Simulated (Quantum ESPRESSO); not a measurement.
## Run report: Mg, fields calculation (part 2 of 2)

The same run, continued: Mg (Fm-3m, 1 atom in the cell); Kohn-Sham DFT of a periodic cell, vdW-DF2, PseudoDojo 0.4 SR PBE stringent, no spin polarisation (Quantum ESPRESSO 7.5); cutoff 1142.88 eV, 10×10×10 k-mesh, Gaussian smearing of 0.2 eV. The structure derives from a Materials Project entry. The settings are looser than a standard set-up, so the numbers are not reference values.

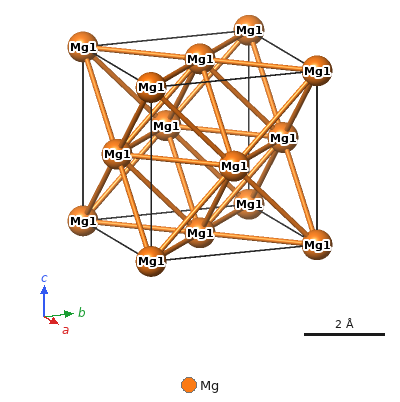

The structure as given in the input (ball-and-stick view of the cell 4 times as large as that of the calculation, set on its symmetry axes, seen slightly off an axis; atoms are numbered from 1 in the order of the input).

### The program's output, continued
```
   -70.7282 -37.6804 -37.6714 -37.6625   4.1277   6.9033   9.9343  12.7176
    18.2080  20.6480

          k = 0.4000 0.0000 0.6000 (  1985 PWs)   bands (ev):

   -70.7286 -37.6786 -37.6686 -37.6606   2.4918   8.9571  10.2372  13.8398
    19.3286  19.8593

          k = 0.8000-0.2000 1.0000 (  1988 PWs)   bands (ev):

   -70.7281 -37.6822 -37.6677 -37.6656   3.6296   9.2963  10.0334  11.4696
    15.5500  17.5392

          k = 0.7000-0.1000 0.9000 (  1989 PWs)   bands (ev):

   -70.7278 -37.6817 -37.6715 -37.6660   5.2140   7.8295   8.4029  11.1716
    16.4278  19.6116

          k = 0.6000 0.0000 0.8000 (  1975 PWs)   bands (ev):

   -70.7278 -37.6779 -37.6761 -37.6646   5.8495   6.7971   7.9986  11.7143
    17.1692  22.4539

          k =-0.2000-1.0000 0.0000 (  1998 PWs)   bands (ev):

   -70.7277 -37.6842 -37.6690 -37.6672   5.7239   6.7326   9.7600  11.1600
    15.2828  17.2769

          k = 0.6000-0.2000 1.0000 (  1982 PWs)   bands (ev):

   -70.7280 -37.6798 -37.6723 -37.6650   4.4751   8.1439   9.2200  10.5268
    19.0958  20.5374

          k = 0.5000-0.1000 0.9000 (  1972 PWs)   bands (ev):

   -70.7278 -37.6783 -37.6750 -37.6659   6.1637   6.4895   8.9861   9.9303
    20.0515  20.2736

          k =-0.4000-1.0000 0.0000 (  1962 PWs)   bands (ev):

   -70.7277 -37.6795 -37.6737 -37.6673   6.5281   7.4793   7.8732   9.4215
    18.8327  20.4199

     the Fermi energy is     5.7394 ev

!    total energy              =    -119.27682963 Ry
     estimated scf accuracy    <       0.00000185 Ry
     smearing contrib. (-TS)   =      -0.00076790 Ry
     internal energy E=F+TS    =    -119.27606173 Ry

     The total energy is F=E-TS. E is the sum of the following terms:
     one-electron contribution =     -92.17223094 Ry
     hartree contribution      =      43.27382910 Ry
     xc contribution           =     -16.32401082 Ry
     ewald contribution        =     -54.05364907 Ry

     convergence has been achieved in   4 iterations

     Forces acting on atoms (cartesian axes, Ry/au):

     atom    1 type  1   force =     0.00000000    0.00000000    0.00000000

     Total force =     0.000000     Total SCF correction =     0.000000

     Computing stress (Cartesian axis) and pressure

          total   stress  (Ry/bohr**3)                   (kbar)     P=        5.15
   0.00003504   0.00000000   0.00000000            5.15        0.00        0.00
   0.00000000   0.00003504  -0.00000000            0.00        5.15       -0.00
   0.00000000  -0.00000000   0.00003504            0.00       -0.00        5.15

=------------------------------------------------------------------------------=
   JOB DONE.
=------------------------------------------------------------------------------=
```

### File pp_density.out
```
This program is part of the open-source Quantum ESPRESSO suite
     for quantum simulation of materials; please cite
         "P. Giannozzi et al., J. Phys.:Condens. Matter 21 395502 (2009);
         "P. Giannozzi et al., J. Phys.:Condens. Matter 29 465901 (2017);
         "P. Giannozzi et al., J. Chem. Phys. 152 154105 (2020);
          URL
     in publications or presentations arising from this work. More details at

     ./tmp/pwscf.save/

     IMPORTANT: XC functional enforced from input :
     Exchange-correlation= VDW-DF2
                           (   1   4  13   0   2   0   0)
     Any further DFT definition will be discarded
     Please, verify this is what you really want

     G-vector sticks info
     --------------------
     sticks:   dense  smooth     PW     G-vecs:    dense   smooth      PW
     Sum         847     847    253                16049    16049    2685

     Using Slab Decomposition

     %%%%%%%%%%%%%%%%%%%%%%%%%%%%%%%%%%%%%%%%%%%%%%%%%%%%%%%%%%%%%%%%%%%%%%%%
     %                                                                      %
     % You are using vdW-DF, which was implemented by the Thonhauser group. %
     % Please cite the following two papers that made this development      %
     % possible and the two reviews that describe the various versions:     %
     %                                                                      %
     %   T. Thonhauser et al., PRL 115, 136402 (2015).                      %
     %   T. Thonhauser et al., PRB 76, 125112 (2007).                       %
     %   K. Berland et al., Rep. Prog. Phys. 78, 066501 (2015).             %
     %   D.C. Langreth et al., J. Phys.: Condens. Matter 21, 084203 (2009). %
     %                                                                      %
     % If you are calculating stress with vdW-DF, please also cite:         %
     %                                                                      %
     %   R. Sabatini et al., J. Phys.: Condens. Matter 24, 424209 (2012).   %
     %                                                                      %
     %%%%%%%%%%%%%%%%%%%%%%%%%%%%%%%%%%%%%%%%%%%%%%%%%%%%%%%%%%%%%%%%%%%%%%%%

     %%%%%%%%%%%%%%%%%%%%%%%%%%%%%%%%%%%%%%%%%%%%%%%%%%%%%%%%%%%%%%%%%%%%%%%%
     %                                                                      %
     %  vdW-DF NEWS:                                                        %
     %                                                                      %
     %  * vdW-DF3 is now available. DOI: 10.1021/acs.jctc.0c00471           %
     %    use with input_dft = 'vdW-DF3-opt1' or 'vdW-DF3-opt2'             %
     %                                                                      %
     %  * Unscreened and range-separated hybrid vdW-DF-cx functionals       %
     %    DOI: 10.1063/1.4986522 and 10.1088/1361-648X/ac2ad2               %
     %    use with input_dft = 'vdW-DF-cx0'    and 'vdW-DF-ahcx'            %
     %  * Unscreened and range-separated hybrid vdW-DF2-b86r functionals    %
     %    DOI: 10.1063/1.4986522 and DOI: 10.1103/PhysRevX.12.041003        %
     %    use with input_dft = 'vdW-DF2-br0' and 'vdW-DF2-ahbr'             %
     %                                                                      %
     %%%%%%%%%%%%%%%%%%%%%%%%%%%%%%%%%%%%%%%%%%%%%%%%%%%%%%%%%%%%%%%%%%%%%%%%

     Calling punch_plot, plot_num =   0
     Writing data to file  density.dat
     Reading data from file  density.dat

     Writing data to be plotted to file density.cube
     Plot Type: 3D                     Output format: Gaussian cube

=------------------------------------------------------------------------------=
   JOB DONE.
=------------------------------------------------------------------------------=
```

### File pp_potential.out
```
This program is part of the open-source Quantum ESPRESSO suite
     for quantum simulation of materials; please cite
         "P. Giannozzi et al., J. Phys.:Condens. Matter 21 395502 (2009);
         "P. Giannozzi et al., J. Phys.:Condens. Matter 29 465901 (2017);
         "P. Giannozzi et al., J. Chem. Phys. 152 154105 (2020);
          URL
     in publications or presentations arising from this work. More details at

     ./tmp/pwscf.save/

     IMPORTANT: XC functional enforced from input :
     Exchange-correlation= VDW-DF2
                           (   1   4  13   0   2   0   0)
     Any further DFT definition will be discarded
     Please, verify this is what you really want

     G-vector sticks info
     --------------------
     sticks:   dense  smooth     PW     G-vecs:    dense   smooth      PW
     Sum         847     847    253                16049    16049    2685

     Using Slab Decomposition

     %%%%%%%%%%%%%%%%%%%%%%%%%%%%%%%%%%%%%%%%%%%%%%%%%%%%%%%%%%%%%%%%%%%%%%%%
     %                                                                      %
     % You are using vdW-DF, which was implemented by the Thonhauser group. %
     % Please cite the following two papers that made this development      %
     % possible and the two reviews that describe the various versions:     %
     %                                                                      %
     %   T. Thonhauser et al., PRL 115, 136402 (2015).                      %
     %   T. Thonhauser et al., PRB 76, 125112 (2007).                       %
     %   K. Berland et al., Rep. Prog. Phys. 78, 066501 (2015).             %
     %   D.C. Langreth et al., J. Phys.: Condens. Matter 21, 084203 (2009). %
     %                                                                      %
     % If you are calculating stress with vdW-DF, please also cite:         %
     %                                                                      %
     %   R. Sabatini et al., J. Phys.: Condens. Matter 24, 424209 (2012).   %
     %                                                                      %
     %%%%%%%%%%%%%%%%%%%%%%%%%%%%%%%%%%%%%%%%%%%%%%%%%%%%%%%%%%%%%%%%%%%%%%%%

     %%%%%%%%%%%%%%%%%%%%%%%%%%%%%%%%%%%%%%%%%%%%%%%%%%%%%%%%%%%%%%%%%%%%%%%%
     %                                                                      %
     %  vdW-DF NEWS:                                                        %
     %                                                                      %
     %  * vdW-DF3 is now available. DOI: 10.1021/acs.jctc.0c00471           %
     %    use with input_dft = 'vdW-DF3-opt1' or 'vdW-DF3-opt2'             %
     %                                                                      %
     %  * Unscreened and range-separated hybrid vdW-DF-cx functionals       %
     %    DOI: 10.1063/1.4986522 and 10.1088/1361-648X/ac2ad2               %
     %    use with input_dft = 'vdW-DF-cx0'    and 'vdW-DF-ahcx'            %
     %  * Unscreened and range-separated hybrid vdW-DF2-b86r functionals    %
     %    DOI: 10.1063/1.4986522 and DOI: 10.1103/PhysRevX.12.041003        %
     %    use with input_dft = 'vdW-DF2-br0' and 'vdW-DF2-ahbr'             %
     %                                                                      %
     %%%%%%%%%%%%%%%%%%%%%%%%%%%%%%%%%%%%%%%%%%%%%%%%%%%%%%%%%%%%%%%%%%%%%%%%

     Calling punch_plot, plot_num =  11
     Writing data to file  potential.dat
     Reading data from file  potential.dat

     Writing data to be plotted to file potential.cube
     Plot Type: 3D                     Output format: Gaussian cube

=------------------------------------------------------------------------------=
   JOB DONE.
=------------------------------------------------------------------------------=
```

### File pp_potential_ks.out
```
This program is part of the open-source Quantum ESPRESSO suite
     for quantum simulation of materials; please cite
         "P. Giannozzi et al., J. Phys.:Condens. Matter 21 395502 (2009);
         "P. Giannozzi et al., J. Phys.:Condens. Matter 29 465901 (2017);
         "P. Giannozzi et al., J. Chem. Phys. 152 154105 (2020);
          URL
     in publications or presentations arising from this work. More details at

     ./tmp/pwscf.save/

     IMPORTANT: XC functional enforced from input :
     Exchange-correlation= VDW-DF2
                           (   1   4  13   0   2   0   0)
     Any further DFT definition will be discarded
     Please, verify this is what you really want

     G-vector sticks info
     --------------------
     sticks:   dense  smooth     PW     G-vecs:    dense   smooth      PW
     Sum         847     847    253                16049    16049    2685

     Using Slab Decomposition

     %%%%%%%%%%%%%%%%%%%%%%%%%%%%%%%%%%%%%%%%%%%%%%%%%%%%%%%%%%%%%%%%%%%%%%%%
     %                                                                      %
     % You are using vdW-DF, which was implemented by the Thonhauser group. %
     % Please cite the following two papers that made this development      %
     % possible and the two reviews that describe the various versions:     %
     %                                                                      %
     %   T. Thonhauser et al., PRL 115, 136402 (2015).                      %
     %   T. Thonhauser et al., PRB 76, 125112 (2007).                       %
     %   K. Berland et al., Rep. Prog. Phys. 78, 066501 (2015).             %
     %   D.C. Langreth et al., J. Phys.: Condens. Matter 21, 084203 (2009). %
     %                                                                      %
     % If you are calculating stress with vdW-DF, please also cite:         %
     %                                                                      %
     %   R. Sabatini et al., J. Phys.: Condens. Matter 24, 424209 (2012).   %
     %                                                                      %
     %%%%%%%%%%%%%%%%%%%%%%%%%%%%%%%%%%%%%%%%%%%%%%%%%%%%%%%%%%%%%%%%%%%%%%%%

     %%%%%%%%%%%%%%%%%%%%%%%%%%%%%%%%%%%%%%%%%%%%%%%%%%%%%%%%%%%%%%%%%%%%%%%%
     %                                                                      %
     %  vdW-DF NEWS:                                                        %
     %                                                                      %
     %  * vdW-DF3 is now available. DOI: 10.1021/acs.jctc.0c00471           %
     %    use with input_dft = 'vdW-DF3-opt1' or 'vdW-DF3-opt2'             %
     %                                                                      %
     %  * Unscreened and range-separated hybrid vdW-DF-cx functionals       %
     %    DOI: 10.1063/1.4986522 and 10.1088/1361-648X/ac2ad2               %
     %    use with input_dft = 'vdW-DF-cx0'    and 'vdW-DF-ahcx'            %
     %  * Unscreened and range-separated hybrid vdW-DF2-b86r functionals    %
     %    DOI: 10.1063/1.4986522 and DOI: 10.1103/PhysRevX.12.041003        %
     %    use with input_dft = 'vdW-DF2-br0' and 'vdW-DF2-ahbr'             %
     %                                                                      %
     %%%%%%%%%%%%%%%%%%%%%%%%%%%%%%%%%%%%%%%%%%%%%%%%%%%%%%%%%%%%%%%%%%%%%%%%

     Calling punch_plot, plot_num =   1
     Writing data to file  potential_ks.dat
     Reading data from file  potential_ks.dat

     Writing data to be plotted to file potential_ks.cube
     Plot Type: 3D                     Output format: Gaussian cube

=------------------------------------------------------------------------------=
   JOB DONE.
=------------------------------------------------------------------------------=
```

This output came from the following input.

### The input
```
&CONTROL
  calculation = 'scf'
  prefix = 'pwscf'
  outdir = './tmp'
  pseudo_dir = './pseudo'
  tprnfor = .true.
  tstress = .true.
  disk_io = 'low'
/
&SYSTEM
  space_group = 225
  A = 4.488512
  nat = 1
  ntyp = 1
  ecutwfc = 84
  nbnd = 10
  input_dft = 'vdw-df2'
  occupations = 'smearing'
  smearing = 'gaussian'
  degauss = 0.01469973
/
&ELECTRONS
  conv_thr = 1d-05
  electron_maxstep = 120
  mixing_beta = 0.5
  diagonalization = 'cg'
  diago_david_ndim = 4
/
ATOMIC_SPECIES
Mg    24.3050 Mg.upf
ATOMIC_POSITIONS crystal_sg
Mg     0.0000000000    0.0000000000    0.0000000000
K_POINTS automatic
10 10 10 0 0 0
```

### File pp_density.in
```
&INPUTPP
  prefix = 'pwscf'
  outdir = './tmp'
  filplot = 'density.dat'
  plot_num = 0
/
&PLOT
  nfile = 1
  filepp(1) = 'density.dat'
  iflag = 3
  output_format = 6
  fileout = 'density.cube'
/
```

### File pp_potential.in
```
&INPUTPP
  prefix = 'pwscf'
  outdir = './tmp'
  filplot = 'potential.dat'
  plot_num = 11
/
&PLOT
  nfile = 1
  filepp(1) = 'potential.dat'
  iflag = 3
  output_format = 6
  fileout = 'potential.cube'
/
```

### File pp_elf.in
```
&INPUTPP
  prefix = 'pwscf'
  outdir = './tmp'
  filplot = 'elf.dat'
  plot_num = 8
/
&PLOT
  nfile = 1
  filepp(1) = 'elf.dat'
  iflag = 3
  output_format = 6
  fileout = 'elf.cube'
/
```

### File pp_potential_ks.in
```
&INPUTPP
  prefix = 'pwscf'
  outdir = './tmp'
  filplot = 'potential_ks.dat'
  plot_num = 1
/
&PLOT
  nfile = 1
  filepp(1) = 'potential_ks.dat'
  iflag = 3
  output_format = 6
  fileout = 'potential_ks.cube'
/
```

Launch command:
```bash
OMP_NUM_THREADS=1 pw.x -in pw.in > pw.out
OMP_NUM_THREADS=1 pp.x -in pp_density.in > pp_density.out
OMP_NUM_THREADS=1 pp.x -in pp_potential.in > pp_potential.out
OMP_NUM_THREADS=1 pp.x -in pp_elf.in > pp_elf.out
OMP_NUM_THREADS=1 pp.x -in pp_potential_ks.in > pp_potential_ks.out
```

### Results in brief

```csv
quantity,value
outcome,converged
space group (tolerance 0.01 Å),Fm-3m (225)
electrons treated,10
free energy,−1622.8439 eV
Fermi energy,5.739 eV
gap on the k-point mesh,none (metallic)
pressure,0.52 GPa
largest force (length of the vector),under 0.001 eV/Å
hardware,"1 thread of Arm Neoverse V2, 24 GiB of memory available, shared host"
wall time,4.6 min
peak memory,0.08 GiB
```

### Notes

Settings noted for this run: conv_thr set to 1e-05; diagonalization set to cg; diago_david_ndim set to 4. The settings depart from the standard set-up of this series, which can bear on the numbers. Also noted for this run: potentials made for another functional. Points of doubt noted for this run: potentials made for another functional.
